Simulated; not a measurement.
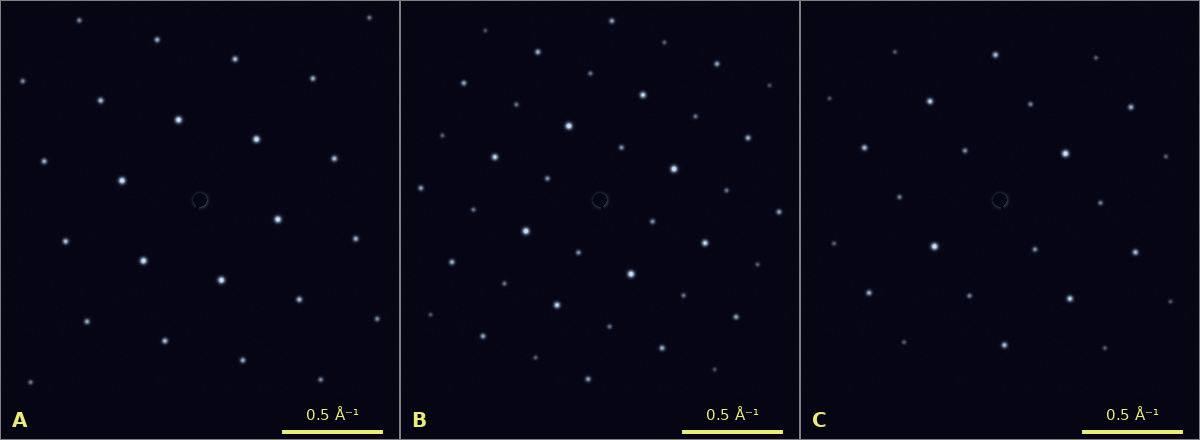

Computed electron diffraction patterns, 120 kV, single scattering only, B = 0.5 Å².

All three come from MnHg, space group P4/mmm (No. 123), a = 3.52 Å, c = 3.31 Å. Structure: the geometry relaxed with DFT, PAW plane waves, pbe+U.

```
Mn Hg
1.0
     3.52356    0.00000    0.00000
     0.00000    3.52356    0.00000
     0.00000    0.00000    3.30633
Mn Hg
1 1
Direct
  0.50000 0.50000 0.50000
  0.00000 0.00000 0.00000
```

### Assign the zone axes [001], [110], [111] to A, B and C.

A is [111]: centred rectangular net of -1 1 0 at d = 2.49 Å and -1 0 1 at d = 2.41 Å, at 61.1°. B is [001]: square net of 1 0 0 at d = 3.52 Å and 0 1 0 at d = 3.52 Å, at 90.0°. C is [110]: rectangular net of 0 0 1 at d = 3.31 Å and 1 -1 0 at d = 2.49 Å, at 90.0°.

Cost: the run behind this (4 atoms in its input) needed 2.2 min on 2 threads of AMD EPYC 9R45 (Zen 5), with a peak memory of 0.92 GiB. The host was shared, and the program was a development build.
